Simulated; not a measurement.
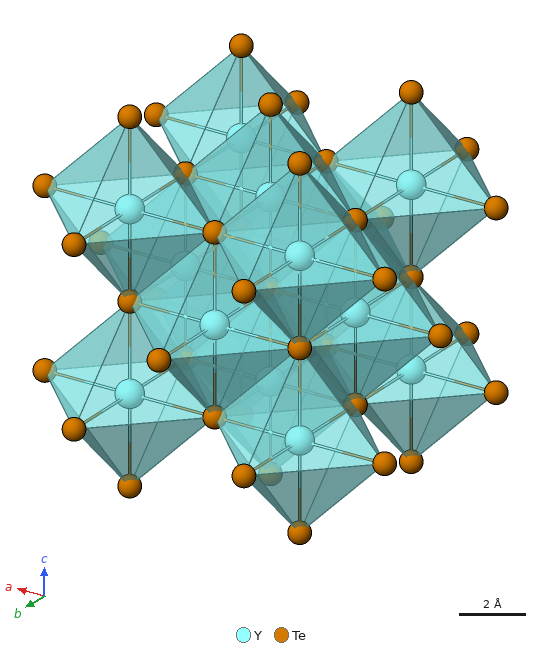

The starting point is a crystal of YTe (set up in Fm-3m). Style: polyhedral. Shown: the conventional cell (4 times the calculation's cell), from a free direction. Lengths and directions refer to the drawn axes.

Method: DFT r2SCAN, scalar-relativistic, plane waves, PAW. Settings: plane-wave cutoff 500 eV; occupations gaussian; smearing width 0.1 eV; no spin polarisation. The k-mesh is chosen for each cell (12×12×12, 14×14×14).

Now this is done to it. Every tellurium atom is replaced by sulfur, which gives YS. Cell and atoms are relaxed again (to zero pressure within 0.1 GPa, forces under 0.01 eV/Å).

Predict the response.

The volume per atom goes from 29.29 to 21.08 Å³. The volume changes by −28.0 %, with a = b = c 6.165 → 5.525 Å (−10.4 %). The space group stays Fm-3m (No. 225).

Drawn alike, the variant:

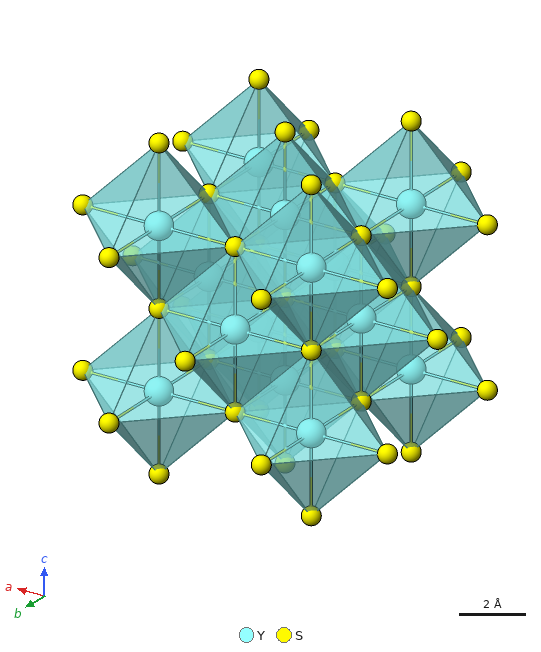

Cost: of two of the runs behind this (r2SCAN cell relaxation; inputs of 2 atoms), the shorter took 13 s of wall time and the longer 55 s, on one thread of Arm Neoverse V1 or Arm Neoverse V2. The hosts were shared with other jobs. The program was a development build.
